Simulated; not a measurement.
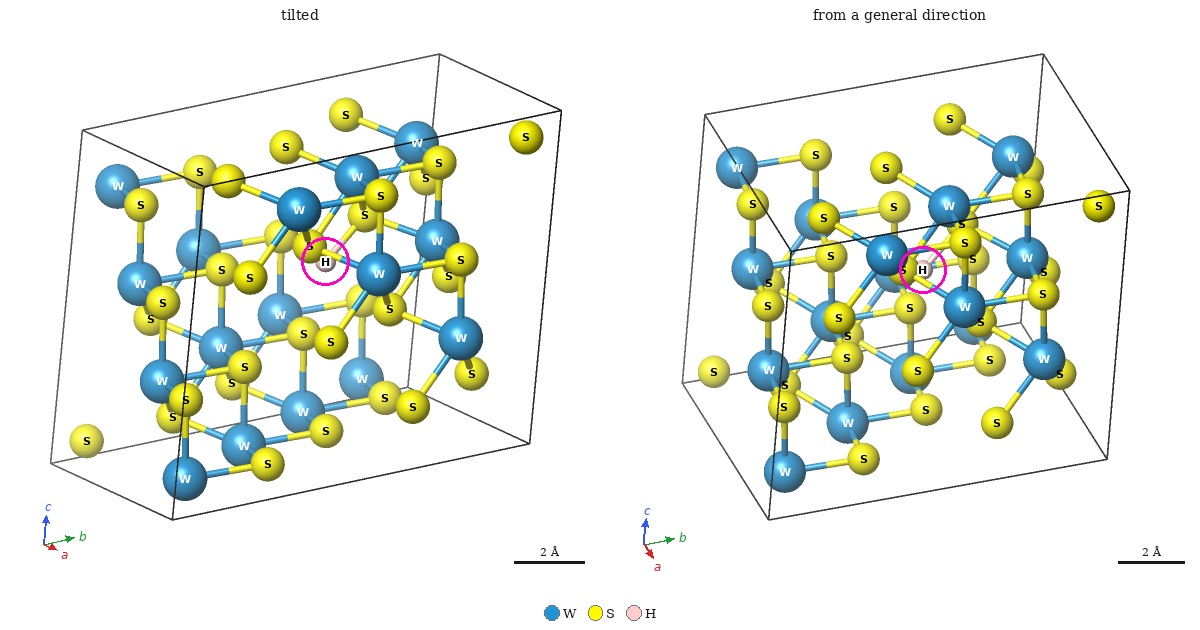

An orthographic ball-and-stick view of the structure, slightly off an axis and from a general direction. The supercell is outlined; an atom on or near a face, edge or corner is repeated at each equivalent position. The host is WS₂, in a cell of 48 sites, and the cell carries a charge of -1. A ring marks the defect's site.

> Identify the point defect.

An interstitial hydrogen atom. It is bonded to two S in a bent arrangement at about 1.9 Å. Some metal-metal contacts may not be counted.

The atoms were relaxed in the host's cell with the program, DFT PBE, scalar-relativistic, plane waves, PAW.

Timing: the PBE relaxation behind this (49 atoms in its input) took 3.5 min of wall time on 4 threads of Intel Xeon at 2.7 GHz, with a peak memory of 3.7 GiB. The machine was shared, so the time is rough. The program was a development build.
